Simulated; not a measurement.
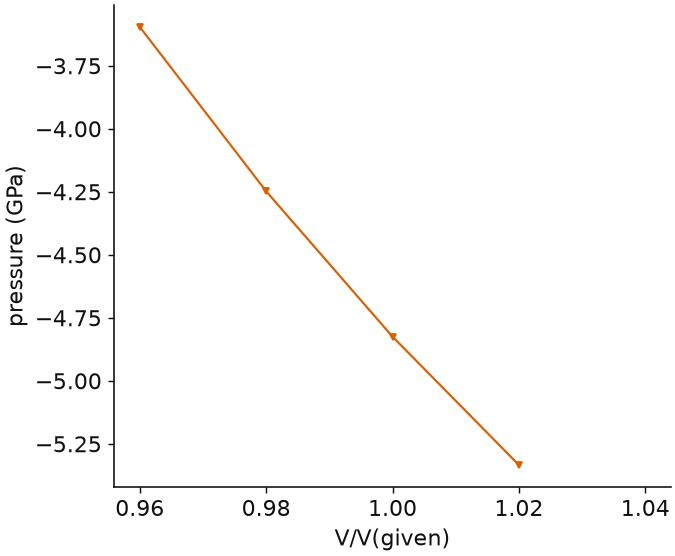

Plotted: pressure against V/V(given) for YbSb, space group Fm-3m (No. 225).

Cell as given: a = 4.512 Å, b = 4.512 Å, c = 4.512 Å, α = 60.00°, β = 60.00°, γ = 60.00°; 2 atoms.

Calculation: periodic Kohn-Sham DFT of a crystal at fixed atoms, scaled to the stated factor times the given cell; pressure positive in compression. Level: PBEsol.

method frozen-core PAW; relativity scalar; k mesh 10×10×10; occupations Fermi–Dirac; smearing width 0.03 eV; wave cutoff 420 eV; PAW set soft_2.

V(given) is 32.48 Å³/atom.

The point at V/V(given) 1.04 is left out of the plot. What does the calculation give there?

```csv
V/V(given),pressure (GPa)
1.04,-5.783
```

Limits of the calculation: PAW files made with PBE; no spin-orbit coupling on heavy atoms; open f shell, the state may not be the lowest; the volumes run don't bracket the minimum of the energy, so any equilibrium value is extrapolated.

Run times: 5 timed runs behind this (inputs of 2 atoms) took 5.9 to 15 s of wall time each (median 6.5 s), on one thread (processor not recorded). The program was a development build.
